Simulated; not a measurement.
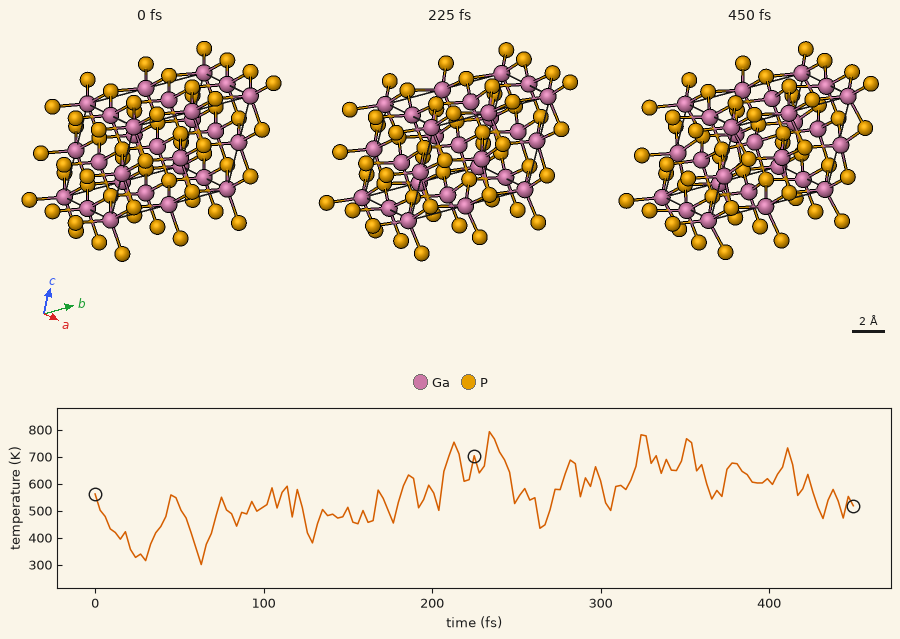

First-principles dynamics of a 16-atom cell of GaP (set up in F-43m), 450 fs long. Frames and the history of the run. A ball-and-stick model of the reduced simulation cell, seen slightly off an axis. Bonds to atoms that aren't drawn are left out. Lengths and directions refer to the drawn axes.

Method: DFT PBEsol, scalar-relativistic, plane waves, PAW. Set-up: plane-wave cutoff 420 eV; k-point mesh 2 × 2 × 2; Fermi-Dirac smearing 0.0517 eV; volume 1.01 times that of the reference cell; Langevin thermostat (NVT); set temperature 600 K; time step 3 fs; friction 0.02 per fs.

**Describe the run.**

The mean temperature in the second half is 618 K (standard deviation 79 K). The potential energy still changes at the end, so equilibrium isn't shown. The potential energy in the second half lies on average 78.8 meV per atom above the first frame. The mean pressure there is −0.6 GPa. In the second half of the run the atoms are, in the root-mean-square, this far from where they began (common drift taken out): Ga 0.22 Å, P 0.19 Å. That is small against the typical shortest distance between atoms in the first frame, about 2.4 Å: the atoms vibrate about their sites and the arrangement holds.

Cost: the PBEsol dynamics run behind this (16 atoms in its input) took 8.4 min (wall time) on 4 threads of Arm Neoverse V1, with a peak memory of 0.93 GiB. Command: `dft run input.yaml --threads 4 --pin off --max-ram 9216MiB --backend cpu --events-out ev --progress --plain --runs-dir out`. The host was shared, so the time is rough. The program was a development build.
